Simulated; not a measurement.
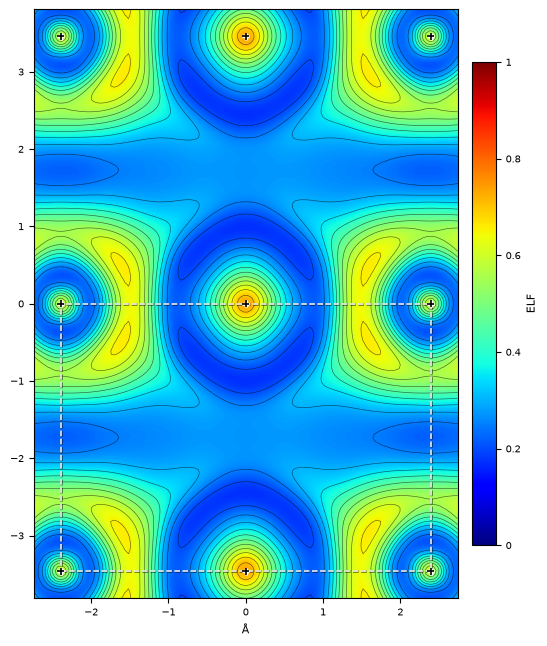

The ELF on a plane through atoms (crosses mark nuclei in the plane).

Level of theory: DFT PBEsol, scalar-relativistic, plane waves, PAW.

Candidates:
A. MoS, a = 4.99 Å, b = 4.99 Å, c = 4.99 Å, α = 90.00°, β = 90.00°, γ = 90.00°. Space group Fm-3m; started from the rock salt prototype, which need not be the ambient phase; computed pressure about −10 GPa in this cell; the program warned that a starting moment wasn't kept; spin-polarised, but the moments vanished.
B. SiNi₃, a = 4.78 Å, b = 5.01 Å, c = 3.46 Å, α = 90.00°, β = 90.00°, γ = 90.00°. Space group Cmmm; changed on purpose from its base cell (strain +0.0450 x Voigt [0, 0, 0, 0, 1, 0], atoms carried along); computed without spin polarisation.
C. Ag, a = 2.87 Å, b = 4.05 Å, c = 4.96 Å, α = 114.08°, β = 106.83°, γ = 90.00°. Space group Immm; a cell that goes back to a database of computed crystals (as listed there, or changed since), not necessarily the ambient phase; computed without spin polarisation.

Question: Which candidate gave the map?

Answer: Candidate B: SiNi₃ on the (010) plane of the conventional cell, which holds Si and Ni. Si–Ni (2.39 Å): the ELF peaks at about 0.65 in the valence shell of Si, 0.9 Å from its nucleus, and is about 0.40 at the midpoint.

Wall-clock times: PBEsol single point (2 runs, 2 to 4 atoms), 12 to 39 s each on one thread of Intel Xeon Platinum 8259CL (Skylake/Cascade Lake); PBEsol cell relaxation (3 atoms), 37 s on one thread of AMD EPYC 9R45 (Zen 5). The times give a sense of scale, and aren't a controlled comparison. The hosts were shared, so the times are rough. The program was a development build.
